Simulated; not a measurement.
Structure data:

```yaml
crystal:
  lattice:
    - [5.95841, 0.00000, 0.00000]
    - [0.00000, 5.95841, 0.00000]
    - [0.00000, 0.00000, 5.95841]
  atoms:
    - { symbol: Pb, position: [0.00000, 0.00000, 0.00000] }
    - { symbol: F, position: [0.25000, 0.75000, 0.75000] }
    - { symbol: F, position: [0.25000, 0.25000, 0.75000] }
    - { symbol: Pb, position: [0.00000, 0.50000, 0.50000] }
    - { symbol: F, position: [0.25000, 0.25000, 0.25000] }
    - { symbol: F, position: [0.25000, 0.75000, 0.25000] }
    - { symbol: Pb, position: [0.50000, 0.00000, 0.50000] }
    - { symbol: F, position: [0.75000, 0.75000, 0.25000] }
    - { symbol: F, position: [0.75000, 0.25000, 0.25000] }
    - { symbol: Pb, position: [0.50000, 0.50000, 0.00000] }
    - { symbol: F, position: [0.75000, 0.25000, 0.75000] }
    - { symbol: F, position: [0.75000, 0.75000, 0.75000] }
```

### Say what kind of structure these coordinates give.

The formula is PbF₂. Its lattice is face-centred cubic, its space group Fm-3m (No. 225). The structure is of the kind named fluorite (CaF₂ type). In the cell are 4 Pb, 8 F, which makes 4 formula units. The coordination, counted out to bonding distance, is Pb 8 and F 4.

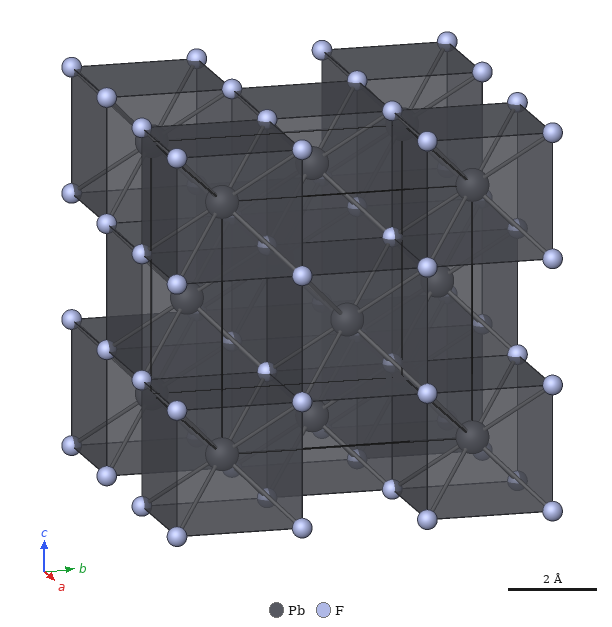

Drawn in the polyhedral manner and seen slightly off an axis. Thin lines show the conventional unit cell, with boundary atoms drawn in all their periodic places. A few atoms beyond the faces are included.

What is drawn is a structure as deposited in the Crystallography Open Database, scaled to 101.6 % of the listed volume; it hasn't been relaxed. It went into a calculation with the program.

Timing: the run behind this (3 atoms in its input) took 18 s of wall time on one thread (processor not recorded). The program was a development build.
